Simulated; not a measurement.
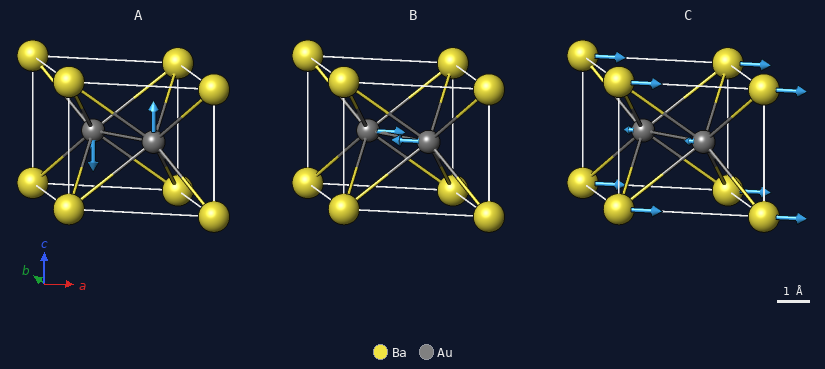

Modes of crystalline BaAu2, space group P6/mmm (No. 191), at the zone centre (one member of each degenerate set). The blue arrows give the relative displacements of the atoms. Style: ball-and-stick. Shown: the cell of the calculation, slightly off an axis.

Method: DFT LDA, scalar-relativistic, plane waves, PAW.

The frequencies depend somewhat on the k-mesh and the smearing.

**Give the symmetry species and the selection rules of each.**

A is B₁g, silent by symmetry (neither infrared- nor Raman-active) (48 cm⁻¹). B is E₂g, Raman-active by symmetry (120 cm⁻¹). C is E₁u, infrared-active by symmetry (87 cm⁻¹). The crystal has a centre of inversion, so no mode is both. In a metal the free carriers screen the infrared response.

Time and hardware: a run of the LDA phonon calculation behind this needed 3.9 min of wall time on one thread of Arm Neoverse V2, with a peak memory of 1.7 GiB. The host was shared, and the program was a development build.
